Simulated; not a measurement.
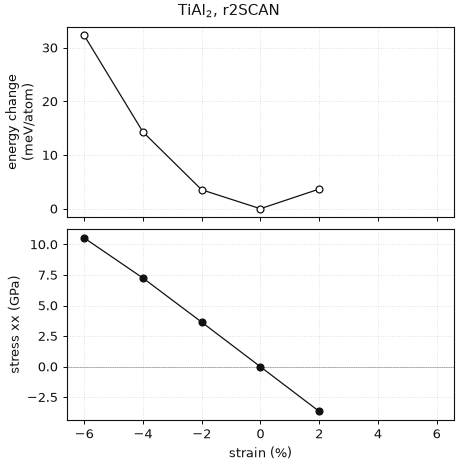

The plot gives the computed energy change and stress xx against strain for TiAl₂, space group Cmmm (No. 65).

Cell as given: a = 3.913 Å, b = 12.068 Å, c = 3.993 Å, α = 90.00°, β = 90.00°, γ = 90.00°; 12 atoms.

Computed with an electronic-structure code: energy, stress and cell of a relaxed crystal along a series of strains, atoms and what the cell freedom names relaxed within the symmetry; stress is positive in compression; plane waves with PAW datasets, Γ-centred k mesh; energies extrapolated to zero smearing. Level: r2SCAN, no spin polarisation.

wave cutoff 500 eV; k mesh 10×4×10; occupations Gaussian; smearing width 0.1 eV; strain kind uniaxial along a; cell freedom lengths b and c free, angles held.

The points at strain 4 % and 6 % are left out of the plot. What values does the calculation give there?

```csv
strain (%),energy change (meV/atom),stress xx (GPa)
4,14.18,-7.16
6,31.18,-10.47
```

Run times: 7 timed runs behind this (inputs of 12 atoms) needed 65 s to 2.9 min of wall time each (median 2.7 min), on one thread of AMD EPYC 9R45 (Zen 5) or Intel Xeon Platinum 8488C (Sapphire Rapids). The hosts were shared, and the program was a development build.
